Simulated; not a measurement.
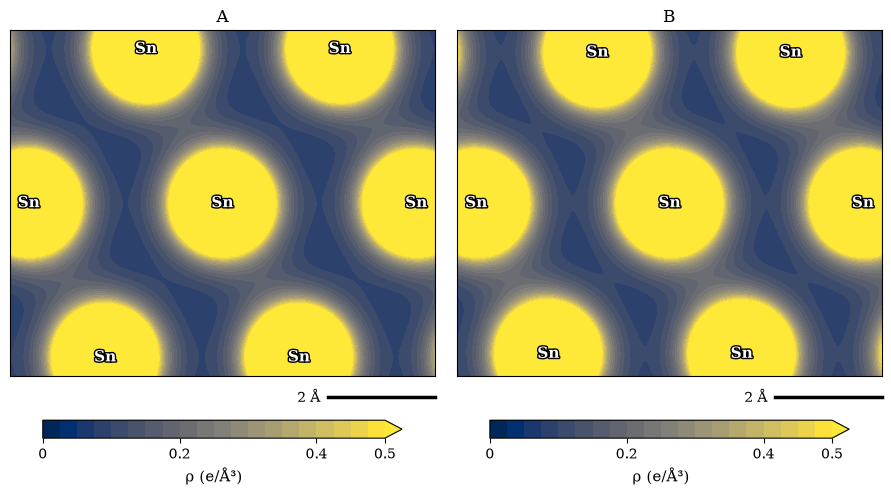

Sn. The valence charge density (pseudo) of two cells that differ in size and shape, on the (101̄) plane of each (indices in the axes of the calculation cell), at one length scale and on one colour scale; one has 28.2 and the other 29.5 Å³ an atom.

Level of theory: DFT PBE, scalar-relativistic, plane waves, PAW.

In a PAW calculation such maps are meaningful between the atoms, not at the nuclei.

Which panel shows the smaller cell, and what does the compression change?

Answer. Panel B is the smaller cell, by 4 % in volume. From the larger cell to the smaller, the shortest Sn–Sn contact goes from 3.23 to 3.13 Å, and the density at its midpoint from 0.18 to 0.2 e/Å³; the pressure goes from −1.9 to 0.3 GPa.

Run times: two timed runs behind this (PBE single point) took 22 s of wall time each, on one thread of Intel Xeon Platinum 8259CL (Skylake/Cascade Lake). The hosts were shared, so the times are rough. The program was a development build.
